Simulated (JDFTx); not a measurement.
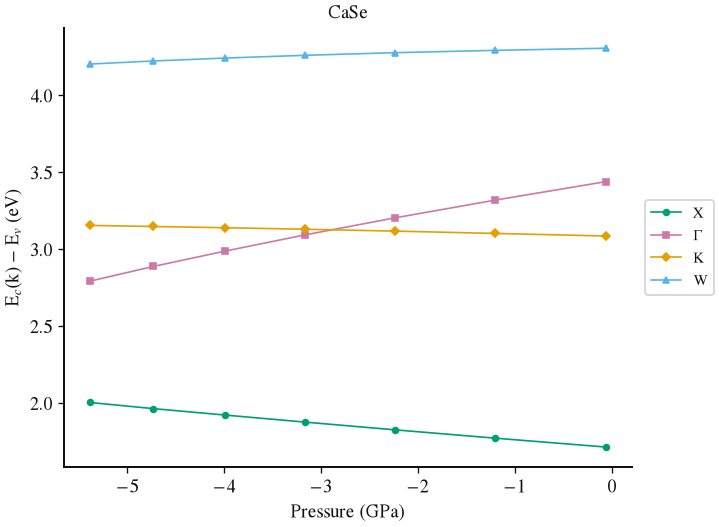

Lowest conduction level at each named k point, counted from the valence-band top at Γ.

System: rocksalt CaSe, space group Fm-3m, 2 atoms in the primitive cell. The cell is scaled uniformly. Computed with JDFTx 1.7.0 (patched build): LDA, PseudoDojo-SR-LDA-0.4.1-standard with smoothed tails, no spin polarisation, no spin-orbit coupling, 8×8×8 k mesh, 1170 eV cutoff, Fermi-Dirac smearing of 0.05 eV.

> How does each level move from −5.4 GPa to −0.1 GPa?

X falls by 0.29 eV, Γ rises by 0.65 eV, K falls by 0.07 eV and W rises by 0.11 eV.

> Which of these conduction levels is lowest, and does that change?

The lowest is the one at X, over the whole range, so among these points the gap stays indirect.

> What are the pressure coefficients?

Straight lines through the points have slopes of −54 at X, +121 at Γ, −13 at K and +19 at W (meV per GPa).

The values:
| pressure | X (eV) | Γ (eV) | K (eV) | W (eV) | volume (Å³/atom) |
| --- | --- | --- | --- | --- | --- |
| −5.4 GPa | 2.00 | 2.79 | 3.16 | 4.20 | 27.38 |
| −4.7 GPa | 1.96 | 2.89 | 3.15 | 4.22 | 26.86 |
| −4.0 GPa | 1.92 | 2.99 | 3.14 | 4.24 | 26.35 |
| −3.2 GPa | 1.88 | 3.09 | 3.13 | 4.26 | 25.83 |
| −2.2 GPa | 1.83 | 3.20 | 3.12 | 4.28 | 25.31 |
| −1.2 GPa | 1.77 | 3.32 | 3.10 | 4.29 | 24.80 |
| −0.1 GPa | 1.71 | 3.44 | 3.09 | 4.31 | 24.28 |

Spin-orbit coupling is left out, which matters for Se. LDA, GGA and most meta-GGA functionals understate gaps.

Timing: 7 timed runs behind this (LDA equation of state; inputs of 2 atoms) took 72 to 91 s of wall time each (median 76 s), on one thread of Intel Xeon 6975P-C (Granite Rapids). Launch command: `jdftx -c 1 -i CaSe.in -o CaSe.out`. The hosts were shared, so the times are rough.
